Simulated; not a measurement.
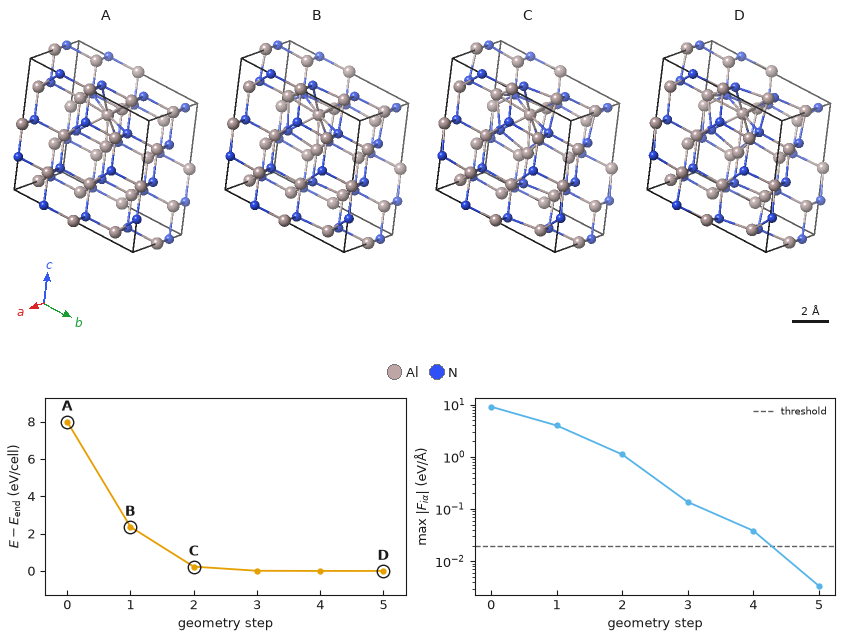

Frames of a relaxation of a defect cell of composition Al$_{17}$N$_{16}$, marked on the history of the run. A ball-and-stick model of the cell of the calculation (origin shifted), seen slightly off an axis.

Case: Al interstitial, charge +0, atoms relaxed.

Theory: DFT PBE, scalar-relativistic, plane waves, PAW.

Input file:
```yaml
crystal:
  lattice:
    - [-4.4031742052, 4.4031742052, -4.4031742052]
    - [4.4031742052, 4.4031742052, 4.4031742052]
    - [4.4031742052, -4.4031742052, -4.4031742052]
  atoms:
    - { symbol: Al, position: [0.5, 0.5, 0.0] }
    - { symbol: Al, position: [0.25, 0.75, 0.0] }
    - { symbol: Al, position: [0.75, 0.5, 0.75] }
    - { symbol: Al, position: [0.0, 0.0, 0.0] }
    - { symbol: Al, position: [0.5, 0.75, 0.75] }
    - { symbol: Al, position: [0.75, 0.25, 0.0] }
    - { symbol: Al, position: [0.25, 0.0, 0.75] }
    - { symbol: Al, position: [0.0, 0.5, 0.5] }
    - { symbol: Al, position: [0.75, 0.75, 0.5] }
    - { symbol: Al, position: [0.0, 0.25, 0.75] }
    - { symbol: Al, position: [0.25, 0.5, 0.25] }
    - { symbol: Al, position: [0.5, 0.0, 0.5] }
    - { symbol: Al, position: [0.25, 0.25, 0.5] }
    - { symbol: Al, position: [0.0, 0.75, 0.25] }
    - { symbol: Al, position: [0.75, 0.0, 0.25] }
    - { symbol: Al, position: [0.5, 0.25, 0.25] }
    - { symbol: "N", position: [0.25, 0.75, 0.75] }
    - { symbol: "N", position: [0.0, 0.0, 0.75] }
    - { symbol: "N", position: [0.5, 0.75, 0.5] }
    - { symbol: "N", position: [0.75, 0.25, 0.75] }
    - { symbol: "N", position: [0.25, 0.0, 0.5] }
    - { symbol: "N", position: [0.5, 0.5, 0.75] }
    - { symbol: "N", position: [0.0, 0.25, 0.5] }
    - { symbol: "N", position: [0.75, 0.75, 0.25] }
    - { symbol: "N", position: [0.5, 0.0, 0.25] }
    - { symbol: "N", position: [0.75, 0.5, 0.5] }
    - { symbol: "N", position: [0.0, 0.75, 0.0] }
    - { symbol: "N", position: [0.25, 0.25, 0.25] }
    - { symbol: "N", position: [0.0, 0.5, 0.25] }
    - { symbol: "N", position: [0.75, 0.0, 0.0] }
    - { symbol: "N", position: [0.5, 0.25, 0.0] }
    - { symbol: "N", position: [0.25, 0.5, 0.0] }
    - { symbol: Al, position: [-0.0087011559, 0.2312619231, -0.0197774987], spin: 1.0 }
basis:
  ecutwfc: 420
  xc_grid: 2
kpoints:
  mp_grid: { grid: [2, 2, 2], shift: [0.5, 0.5, 0.5] }
hamiltonian:
  xc: pbe
scf:
  occupations: { method: gaussian, width: 0.02 }
output:
  forces: true
  stress: false
  eigenvalues: true
  populations: true
  write_density: true
  write_potential: true
  elf: true
  volumetric_format: npy
magnetization:
  spin_polarized: true
relax:
  adjacent_minimum: "off"
  f_tol: 0.02
  max_steps: 60
```

Launched with:
```bash
dft run input.yaml --threads 4 --pin off --max-ram 10240MiB --backend cpu --events-out ev --progress --plain --runs-dir out
```

### Describe the path.

After 5 geometry steps the energy has fallen by 8.000 eV per cell of the calculation. Largest force component: 9.2 eV/Å at the start, 0.0034 eV/Å at the end. The largest moves, 0.35 Å, are those of Al4, Al6 and Al10. Al10 goes along −c. By element the largest moves are Al 0.35 Å, N 0.21 Å. The cell doesn't change. Near-neighbour distances that change, for instance: Al10–Al33 1.829 → 2.251 Å, Al4–Al33 1.840 → 2.251 Å, Al6–Al33 1.943 → 2.251 Å, N29–Al33 2.334 → 2.054 Å. Among the angles between lasting bonds that change: Al4–N30–Al6 109.5° → 135.4°, N29–Al6–Al33 74.6° → 57.6°, N32–Al10–Al33 73.6° → 57.6°. The run took 93 s on 4 threads of AMD EPYC 7B13 (Zen 3) (shared host), peak memory 1.1 GiB. From step 0 to 1: Al atoms move most (0.20 Å), energy −5.637 eV per cell of the calculation. From step 1 to 2: Al atoms move most (0.19 Å), energy −2.132 eV per cell of the calculation. From step 2 to 5: Al33 moves most (0.12 Å), energy −0.232 eV per cell of the calculation.

| step | E − E(0), meV/atom | largest force component, eV/Å |
| --- | --- | --- |
| 0 | 0.00 | 9.1554 |
| 1 | -170.80 | 4.0044 |
| 2 | -235.41 | 1.1154 |
| 3 | -242.16 | 0.1370 |
| 4 | -242.41 | 0.0386 |
| 5 | -242.43 | 0.0034 |

Limits of the set-up: the k-point mesh may be coarse for a cell with partly filled bands; the periodic images lie only 7.6 Å apart, so the values are limited by the cell's size.
